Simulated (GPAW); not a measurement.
# CoO (R3m) in GPAW: a series of runs

Aim: see how the results for CoO move with the level of theory and the settings. Levels: r2SCAN, LDA. Tasks: equation of state.

All numbers are computed with GPAW 26.7.0; they aren't measurements. Logs are shortened: lines on timing, memory, paths and dates and some standing lists are left out, and cuts for length are marked. The log counts tension as positive stress, the text compression.

### 1 Starting point

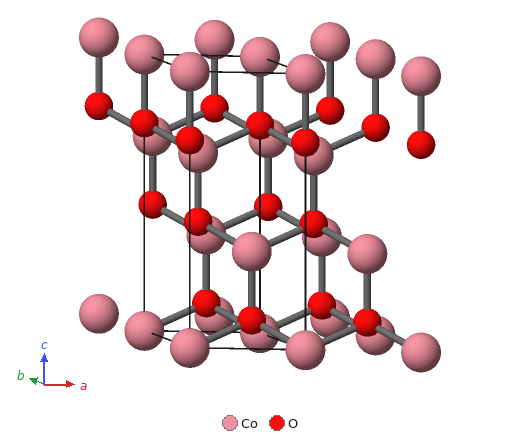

The structure, seen slightly off an axis (cobalt pink, oxygen red).

Measurements of this composition are mostly on another form, of space group No. 225.

### 2 Equation of state, r2SCAN, collinear spin, ferromagnetic start

File run.py:

```python
from ase import Atoms
from ase.eos import EquationOfState
from ase.io import Trajectory
from ase.units import GPa
from ase.parallel import parprint
from gpaw import GPAW, PW

atoms = Atoms(['Co', 'O'],
              cell=[[1.6022198417, 0.9250420569, 2.5664708903],
                    [-1.6022198417, 0.9250420569, 2.5664708903],
                    [0.0, -1.8500841138, 2.5664708903]],
              scaled_positions=[[0.99897832, 0.99897832, 0.99897832],
                                [0.75102103, 0.75102103, 0.75102103]],
              pbc=True)
atoms.set_initial_magnetic_moments([2.0, 0.0])

traj = Trajectory('eos.traj', 'w')
volumes, energies = [], []
for x in [0.94, 0.96, 0.98, 1.0, 1.02, 1.04, 1.06]:
    a = atoms.copy()
    a.set_cell(atoms.cell * x**(1 / 3), scale_atoms=True)
    calc = GPAW(mode=PW(800),
                xc='MGGA_X_R2SCAN+MGGA_C_R2SCAN',
                kpts={'size': (7, 7, 7), 'gamma': True},
                occupations={'name': 'fermi-dirac', 'width': 0.05},
                nbands=17,
                convergence={'density': 1e-05, 'energy': 1e-05},
                maxiter=150,
                txt=f'eos-{x:.2f}.txt')
    a.calc = calc
    energies.append(a.get_potential_energy(force_consistent=True))
    volumes.append(a.get_volume())
    p = -a.get_stress()[:3].mean() / GPa
    calc.write(f'eos-{x:.2f}.gpw')
    traj.write(a)
    parprint(f'{x:.2f} {volumes[-1]:10.4f} A^3 {energies[-1]:14.6f} eV {p:9.3f} GPa', flush=True)

v0, e0, B = EquationOfState(volumes, energies, eos='birchmurnaghan').fit()
parprint(f'V0 = {v0:.4f} A^3, E0 = {e0:.6f} eV, B0 = {B / GPa:.2f} GPa')
```

Potentials or basis: GPAW PAW data sets (gpaw-data 1.2.1), pw.

Run with:

```console
OMP_NUM_THREADS=1 mpirun -n 4 gpaw python run.py
```

Log:

```text
__  _  _
 | _ |_)|_||  |
 |__||  | ||/\| - 26.7.0

Input parameters:
  mode=PW(ecut=800.0),
  convergence={'density': 1e-05, 'energy': 1e-05},
  kpts=MonkhorstPack(size=(7, 7, 7), gamma=True),
  maxiter=150,
  nbands=17,
  occupations=Occupations(name='fermi-dirac', width=0.05),
  xc=XC(name='MGGA_X_R2SCAN+MGGA_C_R2SCAN')

Diagonalizing LCAO Hamiltonian
Converting LCAO to pw mode

       Co

       O

Atoms  # Å, Bohr magnetons
|   | symbol |         x |         y |        z |    initial magnetic moments |
|---|--------|-----------|-----------|----------|-----------------------------|
| 0 |     Co | -0.000000 | -0.000000 | 7.587594 | ( 0.0000,  0.0000,  2.0000) |
| 1 |      O | -0.000000 | -0.000000 | 5.704270 | ( 0.0000,  0.0000,  0.0000) |

Unit cell  # Å
| periodic |         x |         y |        z |  lengths |    angles |
|----------|-----------|-----------|----------|----------|-----------|
|      yes |  1.580566 |  0.912540 | 2.531785 | 3.121033 | 60.851823 |
|      yes | -1.580566 |  0.912540 | 2.531785 | 3.121033 | 60.851823 |
|      yes |  0.000000 | -1.825080 | 2.531785 | 3.121033 | 60.851823 |

Number of symmetries: 6
Symmetry operations  # r_c * U_cc + t_c -> r_c
|   | kind |            matrix            |
|---|------|------------------------------|
| 0 |  E   |  1, 0, 0,  0, 1, 0,  0, 0, 1 |
| 1 |  σ   |  1, 0, 0,  0, 0, 1,  0, 1, 0 |
| 2 |  σ   |  0, 1, 0,  1, 0, 0,  0, 0, 1 |
| 3 |  C3  |  0, 1, 0,  0, 0, 1,  1, 0, 0 |
| 4 |  C3  |  0, 0, 1,  1, 0, 0,  0, 1, 0 |
| 5 |  σ   |  0, 0, 1,  0, 1, 0,  1, 0, 0 |

BZ-sampling:
  Number of BZ points: 343
  Number of IBZ points: 44

  Monkhorst-Pack size: [7, 7, 7]
  Monkhorst-Pack shift: [0, 0, 0]

K-points  # in reciprocal-cell coordinates
|     |                                coordinates |     weight |
|-----|--------------------------------------------|------------|
|   0 | (  0.00000000,   0.00000000,   0.00000000) | 0.00291545 |
|   1 | (  0.14285714,   0.00000000,  -0.14285714) | 0.01749271 |
|   2 | (  0.14285714,   0.00000000,   0.00000000) | 0.01749271 |
|   3 | (  0.14285714,   0.14285714,  -0.14285714) | 0.01749271 |
|   4 | (  0.14285714,   0.14285714,   0.00000000) | 0.01749271 |
|   5 | (  0.14285714,   0.14285714,   0.14285714) | 0.00583090 |
|   6 | (  0.28571429,  -0.14285714,  -0.14285714) | 0.01749271 |
|   7 | (  0.28571429,   0.00000000,  -0.28571429) | 0.01749271 |
|   8 | (  0.28571429,   0.00000000,  -0.14285714) | 0.03498542 |
|   9 | (  0.28571429,   0.00000000,   0.00000000) | 0.01749271 |
| ... |                                            |            |
|  43 | (  0.42857143,   0.42857143,   0.42857143) | 0.00583090 |

Plane wave coefficients: 1137
Cutoff: 800.0 eV

Spin-components: 2 (collinear spins)
Bands:           17
Projectors:      11
Spin-degeneracy: 1
Datatype:        complex128

Parallelization:
  kpt:    4
  domain: 1
  band:   1

Density:
  Valence electrons: 15.0
  Components: 2
  Grid points: [21 21 21]
  Charge: 0.0  # |e|

Potential:
  Grid points: [21 21 21]

species:
  Co:
    name:    Cobalt
    Z:       27.0
    valence: 9
    core:    18
    charge:  0.0  # [|e|]
    compensation charges:
      type: gauss
      rc: 0.32  # [Å]
      lmax: 2
    cutoffs:
      filter: 1.87  # [Å]
      core: 2.55  # [Å]
    projectors
    | kind |    occ | energy [eV] | rcut [Å] |
    |------|--------|-------------|----------|
    |   4s |  2.000 |      -5.469 |    1.005 |
    |   4p |  0.000 |      -1.277 |    1.058 |
    |   3d |  7.000 |      -8.205 |    1.005 |
    |    s |        |      21.742 |    1.005 |
    |    p |        |      25.934 |    1.058 |
    |    d |        |      19.007 |    1.005 |

    Using partial waves for Co as LCAO basis

  O:
    name:    Oxygen
    Z:       8.0
    valence: 6
    core:    2
    charge:  0.0  # [|e|]
    compensation charges:
      type: gauss
      rc: 0.21  # [Å]
      lmax: 2
    cutoffs:
      filter: 1.17  # [Å]
      core: 0.83  # [Å]
    projectors
    | kind |    occ | energy [eV] | rcut [Å] |
    |------|--------|-------------|----------|
    |   2s |  2.000 |     -23.961 |    0.688 |
    |   2p |  4.000 |      -9.029 |    0.598 |
    |    s |        |       3.251 |    0.688 |
    |    p |        |      18.182 |    0.598 |
    |    d |        |       0.000 |    0.619 |

    Using partial waves for O as LCAO basis

Reference energy: -39943.562207  # eV

eigensolver:
  PPCG
  Converge bands: occupied
  niter=2

density mixing:
  MSR1-Mixer
  Pratt-step length: 0.05
  Maximum mixing coefficient: 0.75
  Old densities: 10
  SVD Regularization: 0.005
  Good broyden scale: 1.0
  Trust region scale: 1.0
  Backstep threshold: 4.0
  History deletion threshold: 6.0
  Fourier metric: weight=20.0, sigma=0.015

occupation numbers:
  Fermi-Dirac:
    width: 0.0500  # eV

poisson solver:
  ecut: 6400.0  # eV

xc functional:
  name: MGGA_X_R2SCAN+MGGA_C_R2SCAN with 2 nearest neighbor stencil

convergence criteria:
- Maximum integral of absolute [dens]ity change: 1e-05 electrons / valence electron
- Maximum [total energy] change in last 3 cyles: 1e-05 eV / valence electron
- Maximum integral of absolute [eigenst]ate change: 4e-08 eV^2 / valence electron
maximum number of iterations: 150

SCF iterations
|iter     | |      energy | eigst |  dens |  magmom |
|---------|-|-------------|-------|-------|---------|
|iter:   1| |  -24.338330 | +0.12 |       |  +2.0015|
|iter:   2| |  -21.685470 | -1.07 | -0.78 |  +2.0507|
|iter:   3| |  -22.261354 | -0.87 | -0.78 |  +2.4832|
|iter:   4| |  -21.679517 | -1.31 | -0.96 |  +2.6246|
|iter:   5| |  -21.724886 | -2.33 | -1.36 |  +2.6950|
|iter:   6| |  -21.833245 | -2.33 | -1.49 |  +2.9301|
|iter:   7| |  -21.853382 | -3.41 | -2.01 |  +2.9552|
|iter:   8| |  -21.868279 | -3.32 | -2.22 |  +2.9564|
|iter:   9| |  -21.869870 | -4.16 | -2.50 |  +2.9578|
|iter:  10| |  -21.869862 | -5.19 | -3.01 |  +2.9542|
|iter:  11| |  -21.869883c| -5.56 | -3.46 |  +2.9525|
|iter:  12| |  -21.869878c| -6.84 | -3.84 |  +2.9533|
|iter:  13| |  -21.869880c| -7.65c| -4.43 |  +2.9532|
|iter:  14| |  -21.869877c| -7.95c| -4.50 |  +2.9533|
|iter:  15| |  -21.869877c| -8.30c| -5.17c|  +2.9533|

Converged in 15 steps
Energy contributions relative to reference atoms: (reference = -39943.562207)

Energy contributions:
  Kinetic:          39.423619
  Coulomb:         -34.050238
  Zero:              0.041059
  External:          0.000000
  Xc:              -27.281858
  Entropy:          -0.004916
  Spinorbit:         0.000000
  ----------------------------
  Free energy:     -21.872335
  Extrapolated:    -21.869877

dipole moment: (0.000000, -0.000000, 21.950261)  # |e|*Ang

Total magnetic moment: (0.000000, 0.000000, 2.953272)

Local magnetic moments
|        x |        y |        z |
|----------|----------|----------|
| 0.000000 | 0.000000 | 2.503561 |  # Co   0
| 0.000000 | 0.000000 | 0.231468 |  # O    1

Fermi level: 7.178
Eigenvalues  # (at kpt = [0.000, 0.000, 0.000])
| band index |      eig [eV] | occ [0-1] |      eig [eV] | occ [0-1] |
|------------|---------------|-----------|---------------|-----------|
|          0 |       -14.284 |     1.000 |       -13.692 |     1.000 |
|          1 |         0.236 |     1.000 |         1.948 |     1.000 |
|          2 |         0.292 |     1.000 |         2.018 |     1.000 |
|          3 |         0.293 |     1.000 |         2.039 |     1.000 |
|          4 |         4.640 |     1.000 |         6.363 |     1.000 |
|          5 |         4.641 |     1.000 |         6.413 |     1.000 |
|          6 |         7.184 |     0.470 |         8.249 |     0.000 |
|          7 |         7.184 |     0.470 |        10.962 |     0.000 |
|          8 |         7.291 |     0.095 |        11.025 |     0.000 |
|          9 |         7.479 |     0.002 |        11.091 |     0.000 |
|         10 |        21.993 |     0.000 |        22.540 |     0.000 |
|         11 |        21.993 |     0.000 |        22.543 |     0.000 |
|         12 |        22.604 |     0.000 |        23.155 |     0.000 |
|         13 |        28.003 |     0.000 |        28.617 |     0.000 |
|        ... |               |           |               |           |
|         16 |        28.483 |     0.000 |        29.462 |     0.000 |

No gap
No difference between direct/indirect transitions

Stress tensor  # eV/Ang^3
|         x |         y |         z |
|-----------|-----------|-----------|
| -0.054420 |  0.000000 |  0.000000 |
|  0.000000 | -0.054420 | -0.000000 |
|  0.000000 | -0.000000 | -0.105124 |

# Writing to eos-0.96.gpw (mode='')
```

stdout:

```text
0.94    21.4535 A^3     -21.833915 eV    14.706 GPa
0.96    21.9100 A^3     -21.872335 eV    11.427 GPa
0.98    22.3665 A^3     -21.901758 eV     8.279 GPa
1.00    22.8229 A^3     -21.922066 eV     5.128 GPa
1.02    23.2794 A^3     -21.933459 eV     2.080 GPa
1.04    23.7358 A^3     -21.936417 eV    -0.771 GPa
1.06    24.1923 A^3     -21.931938 eV    -3.407 GPa
V0 = 23.6871 A^3, E0 = -21.936657 eV, B0 = 145.43 GPa
```

eos-0.94.txt:

```text
SCF iterations
|iter     | |      energy | eigst |  dens |  magmom |
|---------|-|-------------|-------|-------|---------|
|iter:   1| |  -24.307988 | +0.14 |       |  +2.0015|
|iter:   2| |  -21.677121 | -1.07 | -0.78 |  +2.0494|
|iter:   3| |  -22.063058 | -0.93 | -0.79 |  +2.4235|
[... 56 lines left out ...]
|        ... |               |           |               |           |
|         16 |        28.984 |     0.000 |        29.959 |     0.000 |

No gap
No difference between direct/indirect transitions

Stress tensor  # eV/Ang^3
|         x |         y |         z |
|-----------|-----------|-----------|
| -0.073829 |  0.000000 | -0.000000 |
|  0.000000 | -0.073829 | -0.000000 |
| -0.000000 | -0.000000 | -0.127710 |

# Writing to eos-0.94.gpw (mode='')
```

Wall time 6.3 min (4 MPI ranks of Arm Neoverse V1, shared host); peak memory 0.62 GiB.

Results:

- Equilibrium volume: 11.84 Å³/atom (rough: see the caveat)
- Bulk modulus at fixed shape and positions: 145 GPa (rough)

Energy against volume, from the lowest point:
| volume (Å³/atom) | energy (meV/atom) |
| --- | --- |
| 10.727 | 51.25 |
| 10.955 | 32.04 |
| 11.183 | 17.33 |
| 11.411 | 7.18 |
| 11.640 | 1.48 |
| 11.868 | 0.00 |
| 12.096 | 2.24 |

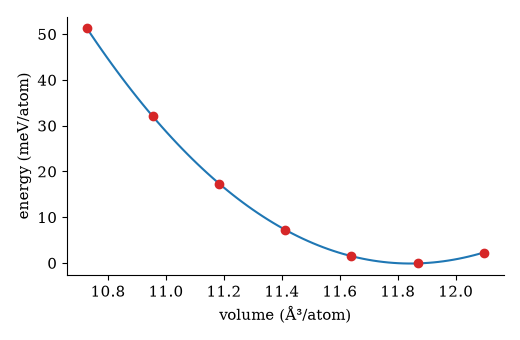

Energy against volume with the fitted curve.

Caveat: the fit and the pressures disagree, or the minimum lies at the end of the range; the fit is doubtful: noisy points or a state that changes with volume; the cell was scaled at fixed shape and fractional positions, which overstates the stiffness of a crystal with free parameters, most of all of layers and chains; the PAW data sets were made with another functional, which shifts forces and pressure a little.

### 3 Equation of state, LDA, collinear spin, ferromagnetic start

run.py, as its differences from that of step 2:

```diff
@@ -4,3 +4,2 @@
 from ase.units import GPa
-from ase.parallel import parprint
 from gpaw import GPAW, PW
@@ -22,3 +21,3 @@
     calc = GPAW(mode=PW(800),
-                xc='MGGA_X_R2SCAN+MGGA_C_R2SCAN',
+                xc='LDA',
                 kpts={'size': (7, 7, 7), 'gamma': True},
@@ -35,5 +34,5 @@
     traj.write(a)
-    parprint(f'{x:.2f} {volumes[-1]:10.4f} A^3 {energies[-1]:14.6f} eV {p:9.3f} GPa', flush=True)
+    print(f'{x:.2f} {volumes[-1]:10.4f} A^3 {energies[-1]:14.6f} eV {p:9.3f} GPa', flush=True)
 
 v0, e0, B = EquationOfState(volumes, energies, eos='birchmurnaghan').fit()
-parprint(f'V0 = {v0:.4f} A^3, E0 = {e0:.6f} eV, B0 = {B / GPa:.2f} GPa')
+print(f'V0 = {v0:.4f} A^3, E0 = {e0:.6f} eV, B0 = {B / GPa:.2f} GPa')
```

Potentials or basis: the program's PAW data sets (release 1.2.1) made for this functional, pw.

Run with:

```console
OMP_NUM_THREADS=1 python run.py
```

Run time: 5.1 min. Hardware: 1 thread of Arm Neoverse V2, shared host; peak memory 0.37 GiB.

It converged, with:

```
Equilibrium volume : outside the volumes run
```

Energy against volume, from the lowest point:
```tsv
volume (Å³/atom)	energy (meV/atom)
10.727	0.00
10.955	17.16
11.183	35.59
11.411	54.94
11.640	76.46
11.868	100.69
12.096	127.44
```

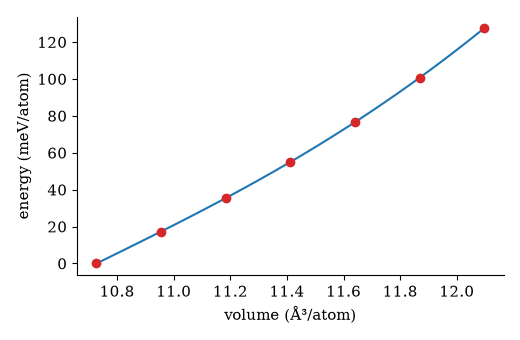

E(V) and its fit.
